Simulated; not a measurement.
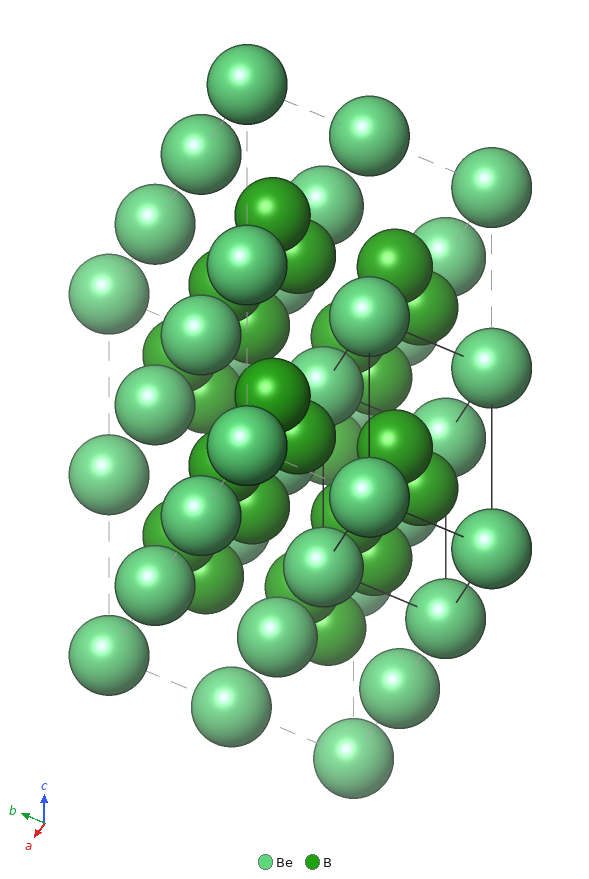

Spheres-only drawing of the structure, looking from a general direction. The simulation cell (solid box) is repeated to 3×2×2 cells.

Input deck:
```yaml
crystal:
  lattice:
    - [2.7378722329, 0.0, 0.0]
    - [-1.3689361165, 2.371066906, 0.0]
    - [0.0, 0.0, 3.1265872515]
  atoms:
    - { symbol: Be, position: [0.0, 0.0, 0.0] }
    - { symbol: B, position: [0.3333333333, 0.6666666667, 0.5] }
    - { symbol: B, position: [0.6666666667, 0.3333333333, 0.5] }
basis:
  ecutwfc: 420
kpoints:
  mp_grid: { grid: [18, 18, 14] }
hamiltonian:
  xc: pbesol
scf:
  occupations: { method: gaussian, width: 0.1 }
output:
  forces: true
  stress: true
  eigenvalues: true
  write_density: true
  write_potential: true
  elf: true
  volumetric_format: npy
```
Run as:
```sh
dft run input.yaml --threads 1 --pin off --max-ram 1331MiB --backend cpu --events-out ev --progress --plain --runs-dir out
```

Computed with DFT PBEsol, scalar-relativistic, plane waves, PAW. Settings: an energy cutoff of 420 eV, k-grid 18×18×14, Gaussian smearing of 0.1 eV, no spin polarisation.

Classify it as metallic or gapped, with the value.

Answer. A metal: bands cross the Fermi level.

Under what pressure is the structure?

Answer. The computed pressure is 25.9 GPa (compressed: it would expand). The stress isn't hydrostatic: its largest component is 51.4 GPa in size.

Origin of the cell: a structure as deposited in the Crystallography Open Database, with elements exchanged, so it need not be a known form of the compound. The cell was then strained or its atoms displaced on purpose. An electronic-structure calculation with the program was run on it.

At this level of theory the cell isn't at rest (compressed, at 26 GPa), so its distances can differ from those at equilibrium, the more so the softer the solid.

Time and hardware: the PBEsol single point behind this (3 atoms in its input) took 7.6 s of wall time on one thread (processor not recorded). The program was a development build.
